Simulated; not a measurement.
Input

```
crystal:
  lattice:
    - [5.4019422742, 0.0, 0.0]
    - [-2.7009711371, 8.1029134113, 0.0]
    - [-1.3504855685, 0.0, 2.3608224005]
  atoms:
    - { symbol: Ru, position: [0.3958333333, 0.125, 0.3333333333] }
    - { symbol: Ru, position: [0.6458333333, 0.625, 0.3333333333] }
    - { symbol: Ru, position: [0.8958333333, 0.125, 0.3333333333] }
    - { symbol: Ru, position: [0.1458333333, 0.625, 0.3333333333] }
    - { symbol: Ru, position: [0.3541666667, 0.375, 0.6666666667] }
    - { symbol: Ru, position: [0.6041666667, 0.875, 0.6666666667] }
    - { symbol: Ru, position: [0.8541666667, 0.375, 0.6666666667] }
    - { symbol: Ru, position: [0.1041666667, 0.875, 0.6666666667] }
basis:
  ecutwfc: 420
kpoints:
  mp_grid: { grid: [7, 5, 15] }
hamiltonian:
  xc: lda
scf:
  occupations: { method: gaussian, width: 0.1 }
output:
  forces: true
  stress: true
  eigenvalues: true
  write_density: true
  write_potential: true
  elf: true
  volumetric_format: npy
relax:
  adjacent_minimum: "off"
  f_tol: 0.01
  max_steps: 50
  cell: { fix: [a, b, gamma], stress_tol: 0.1 }
```

Launched as:

```sh
dft run input.yaml --threads 8 --pin off --max-ram 20480MiB --backend cpu --events-out ev --progress --plain --runs-dir out
```

The fields are those of the run's last geometry, not of the input's.

Space group P6₃/mmc; a cell that goes back to a database of computed crystals (as listed there, or changed since), not necessarily the ambient phase; computed pressure about 10 GPa in this cell; computed without spin polarisation.

These are results of DFT LDA, scalar-relativistic, plane waves, PAW, not measurements.

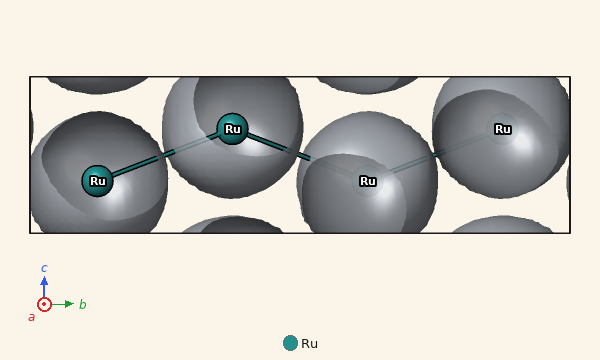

Ru. Isosurface of the valence pseudo-density at 0.6 e/Å³ (grey), seen along the a axis. Sticks mark near contacts.

In a PAW calculation such maps are meaningful between the atoms, not at the nuclei.

Question: Which contacts does the surface bridge?

Answer: At this value the density breaks into separate islands; it holds about 80 % of the electrons treated as valence (semicore included). It bridges none of the near contacts. It is pinched off along the sampled Ru–Ru (2.56 Å) and Ru–Ru (2.70 Å) contacts. On the grid the lowest density along these lines, outside the cores, is 0.51 e/Å³ (Ru–Ru, 2.56 Å) and 0.39 e/Å³ (Ru–Ru, 2.70 Å).

Question: Metal or insulator at this level of theory?

Answer: It is gapless in this calculation (a metal or semimetal).

Cost: the LDA cell relaxation behind this (8 atoms in its input) took 90 s on 8 threads of Arm Neoverse V2, with a peak memory of 1.7 GiB. The host was shared, and the program was a development build.
